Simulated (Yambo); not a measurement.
System: zincblende SnS, space group F-43m (No. 216), 2 atoms in the primitive cell, cell stretched; cubic a = 6.616 Å. Starting point: PBEsol, PseudoDojo 0.4.1 SR PBEsol standard, no spin polarisation, no spin-orbit coupling, 4×4×4 k mesh, 980 eV cutoff, fixed occupations (Yambo 5.3.0). Many-body step: G0W0 with frequency dependence of W plasmon pole, bands in the response 110, bands in the self-energy 110, cutoff of the response matrix 6 Ry and cutoff of exchange and Vxc 72 Ry.

In PBEsol the smallest gap over these k points is 0.22 eV, with direct gaps of 0.75 eV at X, 1.91 eV at W and 4.02 eV at Γ.

> What does G0W0 give?

Over the k points that were corrected, the smallest gap goes from 0.22 eV in PBEsol (W to X) to 0.67 eV in G0W0 (W to X), a change of +0.45 eV. Counted from the valence top, the lowest empty level moves by +0.45 eV at X, +0.39 eV at W and +0.40 eV at Γ: a spread of 0.06 eV on a mean of 0.41 eV, so one scissor shift describes this level well. Only two empty levels a point were corrected, so a higher one could drop under them. Down to 3.5 eV under the top, the filled levels drop by about 0.04 eV more for each eV of depth, so the valence band is stretched by about 4 %.

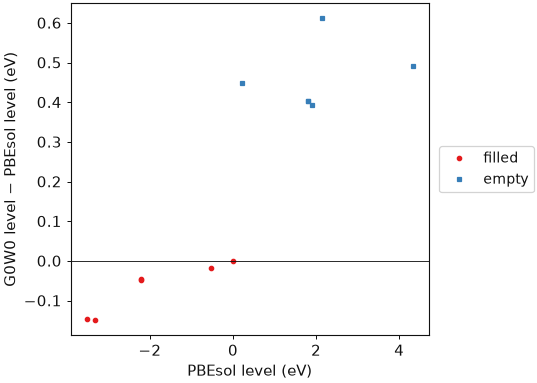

Change of each level from PBEsol to G0W0 against its PBEsol energy, both sets counted from their own valence top.

```csv
k point,PBEsol direct gap (eV),G0W0 direct gap (eV)
X,0.75,1.22
W,1.91,2.30
Γ,4.02,4.47
```

The potentials hold a filled d shell without the s and p states of that shell, which can shift GW gaps by tenths of an eV, either way. Spin-orbit coupling is left out, which matters for Sn. The k mesh is thin for GW. The usual form of SnS is layered orthorhombic. Bands, cutoffs and mesh are finite, so these values aren't at the basis limit.

Timing: the Yambo run behind this (2 atoms in its input) took 3 min on one thread of Arm Neoverse V2. The host was shared with other jobs. The ground-state run before it isn't counted.
